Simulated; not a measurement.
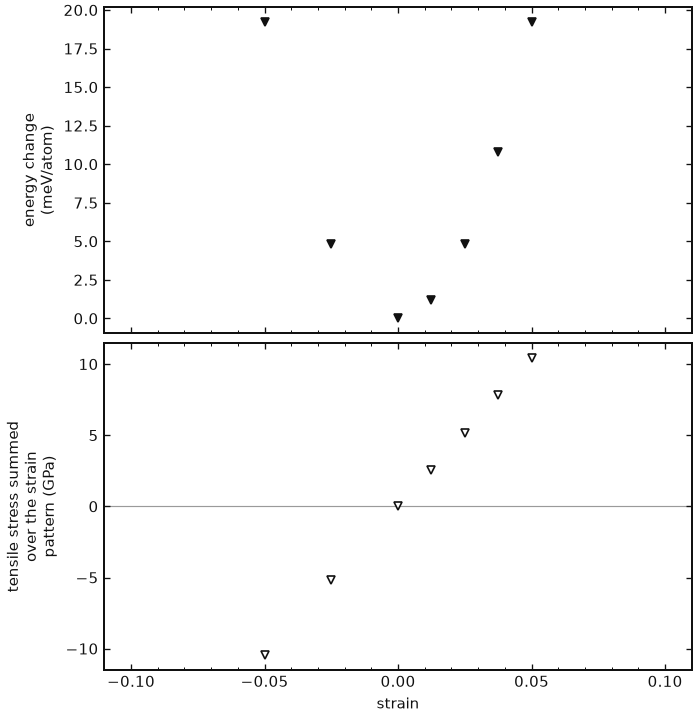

The picture above shows the energy change and tensile stress summed over the strain pattern against strain for SnO₂, space group P4_2/mnm (No. 136).

Structure:
```
CELL_PARAMETERS angstrom
4.72127 0.00000 0.00000
0.00000 4.72425 0.00000
0.00000 0.00000 3.19002
ATOMIC_POSITIONS crystal
Sn 0.50000 0.50000 0.50000
Sn 0.00000 0.00000 0.00000
O 0.30557 0.30657 0.00000
O 0.80557 0.19343 0.50000
O 0.19443 0.80657 0.50000
O 0.69443 0.69343 0.00000
```

Computed with an electronic-structure code: homogeneous strain of a crystal along one Voigt pattern with engineering shear, fractional coordinates fixed, by plane-wave density functional theory with PAW datasets, free energies less that of the undisturbed cell; scalar-relativistic. Level: LDA, no spin polarisation.

wave cutoff 420 eV; k mesh 6×6×8; occupations Gaussian; smearing width 0.05 eV; k shift (0, 0, 0) (mesh steps); start relaxed; strain pattern (0, 0, 0, 0, 0, 1) (xx yy zz yz xz xy with engineering shear).

The points at strain −0.075, −0.025, 0.05 and 0.1 follow from computed ones by symmetry.

The points at strain −0.1000, −0.0750, 0.0625, 0.0750, 0.0875 and 0.1000 are left out of the plot. What values does the calculation give there?

```csv
strain,energy change (meV/atom),tensile stress summed over the strain pattern (GPa)
-0.1000,77.79,-21.2
-0.0750,43.51,-15.7
0.0625,30.14,13.1
0.0750,43.51,15.7
0.0875,59.39,18.4
0.1000,77.79,21.2
```

Time and hardware: 9 of the runs behind this (LDA single point; inputs of 6 atoms) needed 20 to 31 s of wall time each (median 23 s), on one thread of Intel Xeon at 2.5 GHz (Skylake/Cascade Lake). Launch command: `dft run input.yaml --threads 1 --pin off --max-ram 2560MiB --backend cpu --events-out ev --progress --plain --runs-dir out`. The hosts were shared with other jobs. The program was a development build.
